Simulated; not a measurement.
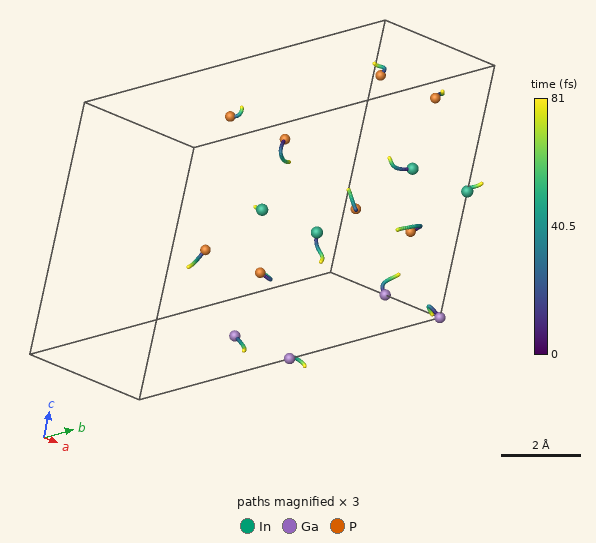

Molecular dynamics of a 16-atom cell of InGaP$_{2}$ (set up in R3m), 81 fs long. Dots mark each atom's position at evenly spaced times, coloured by time; spheres stand at the starting positions. The excursions are magnified 3 times. Seen slightly off an axis in the reduced simulation cell.

Method: DFT PBE, scalar-relativistic, plane waves, PAW. Set-up: plane-wave cutoff 420 eV; k-point mesh 3 × 3 × 2; Fermi-Dirac smearing 0.0388 eV; volume 1.01 times that of the reference cell; constant energy (NVE); velocities drawn for 450 K; time step 3 fs.

What do the traces tell about the motion?

Answer. Root-mean-square distances from the starting positions over the second half, with the common drift of all atoms taken out: In 0.16 Å, Ga 0.16 Å, P 0.14 Å. The run lasts only 81 fs, too short to tell vibration from diffusion. The total energy stays between 0 and 0.2 meV per atom of its start. A straight-line fit has a slope that amounts to +0.051 meV per atom over 81 fs (0.2 % of the mean kinetic energy), and the ripple about it is 0.6 % of the kinetic energy's fluctuation. With a drift under 2 % and a ripple under 7 %, the integration is accurate.

The run took about 4 core-minutes on a shared host.
